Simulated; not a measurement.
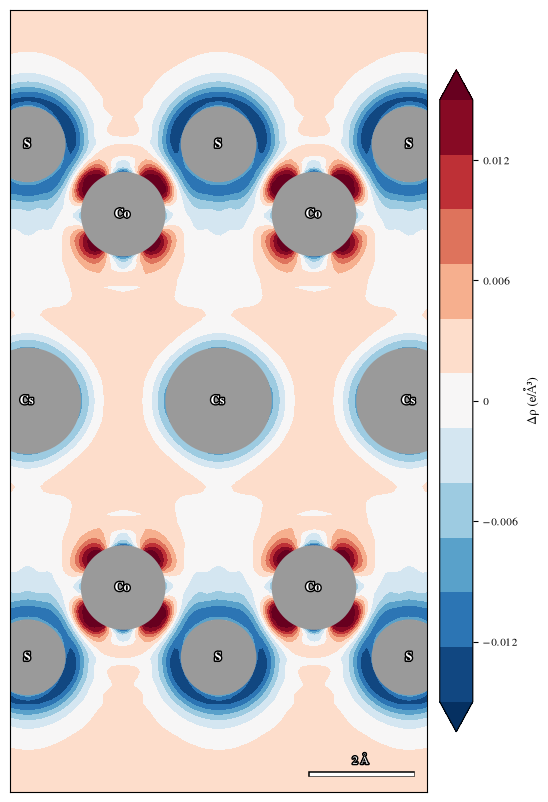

CsCo2S2: difference of two self-consistent densities at the same geometry, ρ(LDA) − ρ(PBE), on the (100) plane of the conventional cell. Grey discs cover the cores, where the PAW densities can't be compared. Cores are masked to 1.0 Å (Cs), 0.8 Å (Co) and 0.7 Å (S).

Space group I4/mmm; not relaxed (largest force 0.7 eV/Å); spin-polarised. The cell comes from a database of computed structures, not from a measurement.

Both runs: unnamed code, scalar-relativistic, plane waves and PAW, same cutoff, k-points and PAW files (made with PBE).

```
CELL_PARAMETERS angstrom
3.76575 0.00000 0.00000
0.00000 3.76575 0.00000
0.00000 0.00000 14.73596
ATOMIC_POSITIONS crystal
Cs 0.00000 0.00000 0.00000
Cs 0.50000 0.50000 0.50000
Co 0.00000 0.50000 0.25000
Co 0.50000 0.00000 0.75000
Co 0.50000 0.00000 0.25000
Co 0.00000 0.50000 0.75000
S 0.00000 0.00000 0.34346
S 0.50000 0.50000 0.84346
S 0.50000 0.50000 0.15654
S 0.00000 0.00000 0.65654
```

How does the change of level move the electrons?

Against PBE, and outside the masked cores, the largest gain lies at the edge of the masked core of Co, and the largest loss lies at the edge of the masked core of S.
Bader charges are Cs +0.76, Co +0.55 and S −0.93 e with PBE and Cs +0.74, Co +0.45 and S −0.81 e with LDA.
At this volume the pressure is −2 GPa with PBE and −11 GPa with LDA.
The integrated |spin density| goes from 4.3 to 3.2 μB in the cell of the calculation, and part of the map comes from this change.

Timing: of two timed runs behind this (inputs of 5 atoms), the shorter took 74 s of wall time and the longer 82 s, on 2 threads of Arm Neoverse N1. Launch command: `dft run input.yaml --threads 2 --pin off --max-ram 4096MiB --backend cpu --events-out ev --progress --plain --runs-dir out`. The hosts were shared, and the program was a development build.
